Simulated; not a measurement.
# VW11S24 (cell with a defect): what the fields show

The calculation's input:

```
crystal:
  lattice:
    - [0.0, -10.9455796992, 0.0]
    - [9.4791500786, 5.4727898496, 0.0]
    - [0.0, 0.0, 16.939467204]
  atoms:
    - { symbol: V, position: [0.6682184015, 0.1726290997, -0.0028769352], spin: 2.0 }
    - { symbol: W, position: [0.3333333333, 1.0, 0.0] }
    - { symbol: W, position: [0.5, 0.3333333333, 0.0] }
    - { symbol: W, position: [0.1666666667, 0.1666666667, 0.0] }
    - { symbol: W, position: [0.8333333333, 0.0, 0.0] }
    - { symbol: W, position: [0.6666666667, 0.6666666667, 0.0] }
    - { symbol: W, position: [0.3333333333, 0.5, 0.0] }
    - { symbol: W, position: [0.0, 0.3333333333, 0.0] }
    - { symbol: W, position: [0.5, 0.8333333333, 0.0] }
    - { symbol: W, position: [0.1666666667, 0.6666666667, 0.0] }
    - { symbol: W, position: [0.8333333333, 0.5, 0.0] }
    - { symbol: W, position: [0.0, 0.8333333333, 0.0] }
    - { symbol: S, position: [0.8380779919, 0.3398546622, 0.9052100986] }
    - { symbol: S, position: [0.5052532881, 0.161602251, 0.9079396624] }
    - { symbol: S, position: [0.6666666667, 0.5, 0.9069626206] }
    - { symbol: S, position: [0.3333333333, 0.3333333333, 0.9069626206] }
    - { symbol: S, position: [0.0, 0.1666666667, 0.9069626206] }
    - { symbol: S, position: [0.8333333333, 0.8333333333, 0.9069626206] }
    - { symbol: S, position: [0.5, 0.6666666667, 0.9069626206] }
    - { symbol: S, position: [0.1666666667, 0.5, 0.9069626206] }
    - { symbol: S, position: [0.6612986911, 0.0026070066, 0.9068900457] }
    - { symbol: S, position: [0.3333333333, 0.8333333333, 0.9069626206] }
    - { symbol: S, position: [0.0, 0.6666666667, 0.9069626206] }
    - { symbol: S, position: [0.1666666667, 0.0, 0.9069626206] }
    - { symbol: S, position: [0.8226723384, 0.3216835497, 0.0959612681] }
    - { symbol: S, position: [0.5000436044, 0.1676224932, 0.0908657033] }
    - { symbol: S, position: [0.6666666667, 0.5, 0.0930373794] }
    - { symbol: S, position: [0.3333333333, 0.3333333333, 0.0930373794] }
    - { symbol: S, position: [0.0, 0.1666666667, 0.0930373794] }
    - { symbol: S, position: [0.8333333333, 0.8333333333, 0.0930373794] }
    - { symbol: S, position: [0.5, 0.6666666667, 0.0930373794] }
    - { symbol: S, position: [0.1666666667, 0.5, 0.0930373794] }
    - { symbol: S, position: [0.6721770071, 0.010233183, 0.0863488722] }
    - { symbol: S, position: [0.3333333333, 0.8333333333, 0.0930373794] }
    - { symbol: S, position: [0.0, 0.6666666667, 0.0930373794] }
    - { symbol: S, position: [0.1666666667, 0.0, 0.0930373794] }
  host:
    lattice:
      - [3.1597166929, 0.0, 0.0]
      - [-1.5798583464, 2.7363949248, 0.0]
      - [0.0, 0.0, 16.939467204]
    atoms:
      - { symbol: W, position: [0.3333333333, 0.6666666667, 0.0] }
      - { symbol: S, position: [0.6666666667, 0.3333333333, 0.9069626206] }
      - { symbol: S, position: [0.6666666667, 0.3333333333, 0.0930373794] }
basis:
  ecutwfc: 420
  xc_grid: 2
kpoints:
  mp_grid: { grid: [2, 2, 2], shift: [0.0, 0.0, 0.0] }
hamiltonian:
  xc: pbe
  dispersion: d3bj
scf:
  occupations: { method: gaussian, width: 0.01 }
output:
  forces: true
  stress: false
  eigenvalues: true
  populations: true
  charged_corrections:
    defect_position: [0.66666667, 0.16666667, 0.0]
    epsilon: [[5.6102, 0.0, 0.0], [0.0, 5.6102, 0.0], [0.0, 0.0, 1.4325]]
  write_density: true
  write_potential: true
  elf: true
  volumetric_format: npy
magnetization:
  spin_polarized: true
relax:
  adjacent_minimum: "off"
  f_tol: 0.025
  max_steps: 45
```

Command:

```sh
dft run input.yaml --threads 4 --pin off --max-ram 10240MiB --backend cpu --events-out ev --progress --plain --runs-dir out
```

The fields are those of the run's last geometry, not of the input's.

The program warned that a starting moment wasn't kept; spin-polarised, but the moments vanished.

Computed with DFT PBE+D3(BJ), scalar-relativistic, plane waves, PAW.

Core electrons are frozen (PAW), and the valence fields are smoothed inside the atomic spheres.

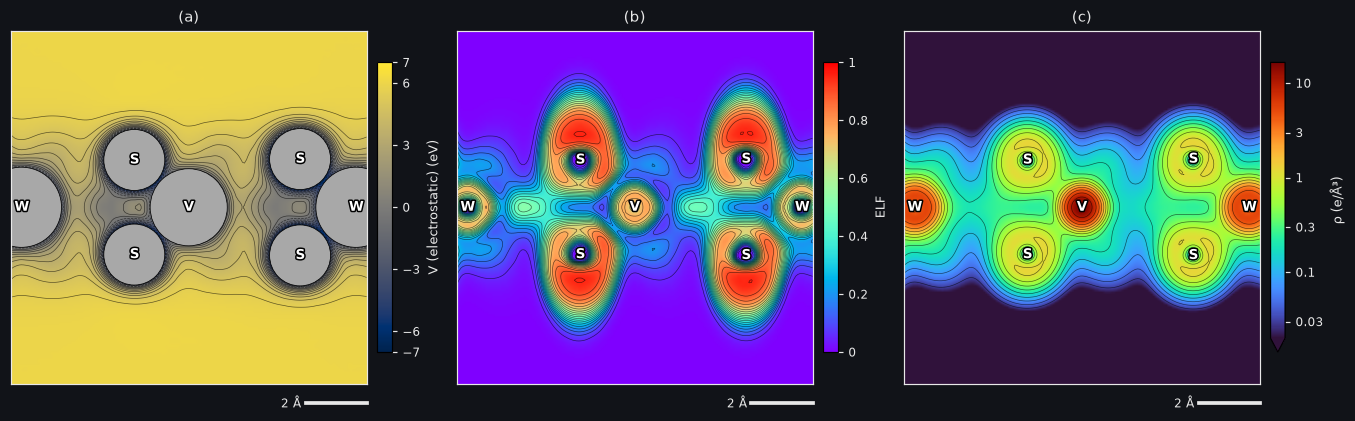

Figure 1. (a) electrostatic potential energy of an electron; (b) ELF; (c) valence charge density (pseudo) on the (010) plane of the calculation cell, a cut from vacuum to vacuum. Grey discs cover the atomic cores in the potential map.

What does the map show?

- The section cuts through V, W and S sites.
- V–S (2.36 Å): ρ at the midpoint is about 0.54 e/Å³; the ELF peaks at about 0.85 in the valence shell of S, 0.8 Å from its nucleus, and is about 0.55 at the midpoint.
- W–S (2.41 Å): ρ at the midpoint is about 0.62 e/Å³; the ELF peaks at about 0.85 in the valence shell of S, 0.8 Å from its nucleus, and is about 0.50 at the midpoint.
- The density dies away to nearly zero in the vacuum.
- The features right at V and W lie inside the PAW spheres, where the map follows smoothed inner orbitals and isn't to be read closely.
- Outside the cores the potential energy rises away from the atoms and is highest in the vacuum; its zero is arbitrary.

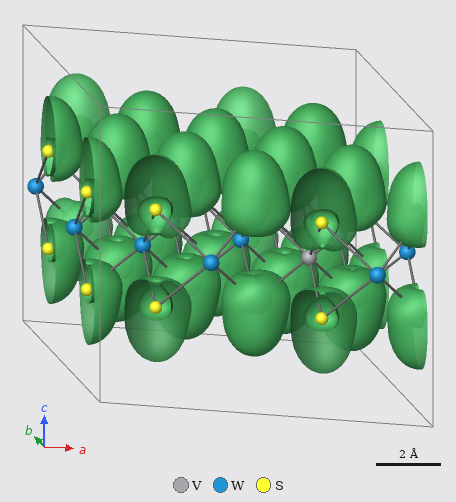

Figure 2. Isosurface of the electron localisation function at 0.7 (green), seen slightly off an axis. Core shells and regions of very low density are left out. Sticks mark near contacts.

Describe the localisation domains.

At this value the surface marks out 24 regions wrapped around S (the valence shell of each), counted in one cell of 36 atoms. Counts are for one cell; the picture repeats the cell along the surface.

Metal or insulator at this level of theory?

It has no gap at the Fermi level in this calculation.

The PBE+D3(BJ) relaxation behind this (36 atoms in its input) took 4.6 min of wall time on 4 threads of AMD EPYC 9R45 (Zen 5), with a peak memory of 8.2 GiB. The machine was shared, and the program was a development build.
